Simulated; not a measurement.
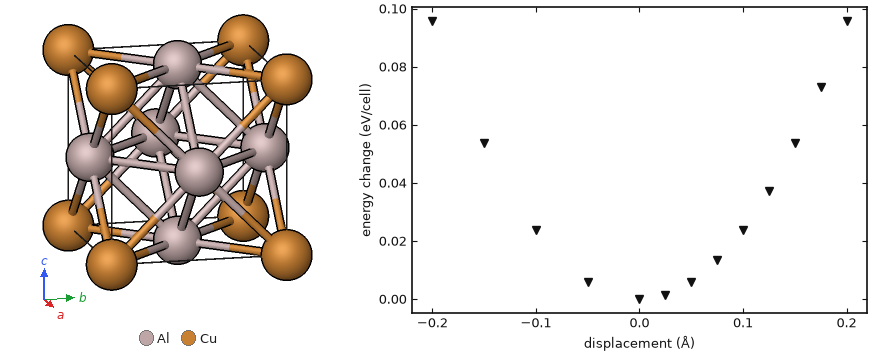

The plot gives the computed energy change against displacement for Al₃Cu, space group Pm-3m (No. 221). The cell is drawn beside the plot.

Structure:
```
CELL_PARAMETERS angstrom
3.89235 0.00000 0.00000
0.00000 3.89235 0.00000
0.00000 0.00000 3.89235
ATOMIC_POSITIONS crystal
Al 0.00000 0.50000 0.50000
Al 0.50000 0.00000 0.50000
Al 0.50000 0.50000 0.00000
Cu 0.00000 0.00000 0.00000
```

Computed with an electronic-structure code: one atom of a crystal moved along a line, all else fixed, by plane-wave density functional theory with PAW datasets, free energies less that of the undisturbed cell; scalar-relativistic. Level: PBEsol, no spin polarisation.

```
       setting                              value
   wave cutoff                             420 eV
        k mesh                           12×12×12
   occupations                           Gaussian
smearing width                            0.15 eV
       k shift             (0, 0, 0) (mesh steps)
         start                            relaxed
    moved atom                                  1
     direction  (0, 0, 1) (Cartesian unit vector)
```

The points at displacement −0.15, −0.05, 0.1 and 0.2 follow from computed ones by symmetry.

> Does the undistorted structure sit at the bottom of the curve?

Yes: the energy rises on both sides of the starting structure, which is therefore a minimum along this path.

> What does the calculation give for the harmonic force constant k (E = k x²/2 near the start)?

4.74 eV/Å².

Cost: 9 of the runs behind this (PBEsol single point; inputs of 4 atoms) took 2.3 to 15 s of wall time each (median 14 s), on one thread of AMD EPYC 9R45 (Zen 5). Launch command: `dft run input.yaml --threads 1 --pin off --max-ram 2560MiB --backend cpu --events-out ev --progress --plain --runs-dir out`. The hosts were shared, so the times are rough. The program was a development build.
